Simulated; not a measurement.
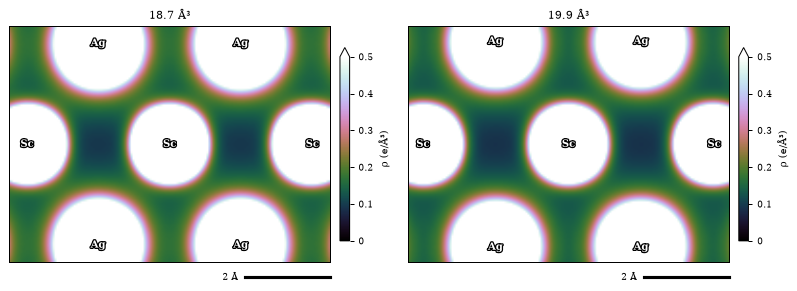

ScAg. The valence charge density (pseudo) of cells scaled evenly to different volumes (given per atom above each panel), on the (011) plane of each (indices in the axes of the cell below), at one length scale and on one colour scale.

Method: DFT r2SCAN, scalar-relativistic, plane waves, PAW.

In a PAW calculation such maps are meaningful between the atoms, not at the nuclei.

The largest cell:

```xyz
2
Lattice="3.4151 0.0000 0.0000 0.0000 3.4151 0.0000 0.0000 0.0000 3.4151" Properties=species:S:1:pos:R:3 pbc="T T T"
Sc    1.7076    1.7076    1.7076
Ag    0.0000    0.0000    0.0000
```

| volume (Å³/atom) | Sc–Ag contact in the plane (Å) | ρ at its midpoint (e/Å³) | pressure (GPa) | 
| --- | --- | --- | --- |
| 18.72 | 2.897 | 0.203 | 6.3 | 
| 19.32 | 2.928 | ? | ? | 
| 19.92 | 2.958 | 0.185 | 0.0 | 

Estimate the missing row, and compare with the calculation.

Over the known rows ln ρ falls by 1.52 per Å of Sc–Ag distance (the line through the two), which gives 0.194 e/Å³ at 2.928 Å; the calculation gives 0.194 e/Å³. For the pressure, a straight line in volume between the neighbouring rows gives 3.1 GPa; the calculation gives 2.9.

Cost: 3 timed runs behind this (r2SCAN single point; inputs of 2 atoms) took 5.4 to 18 s of wall time each, on one thread of Intel Xeon 6975P-C (Granite Rapids). Launch command: `dft run input.yaml --threads 1 --pin off --max-ram 2560MiB --backend cpu --events-out ev --progress --plain --runs-dir out`. The hosts were shared with other jobs. The program was a development build.
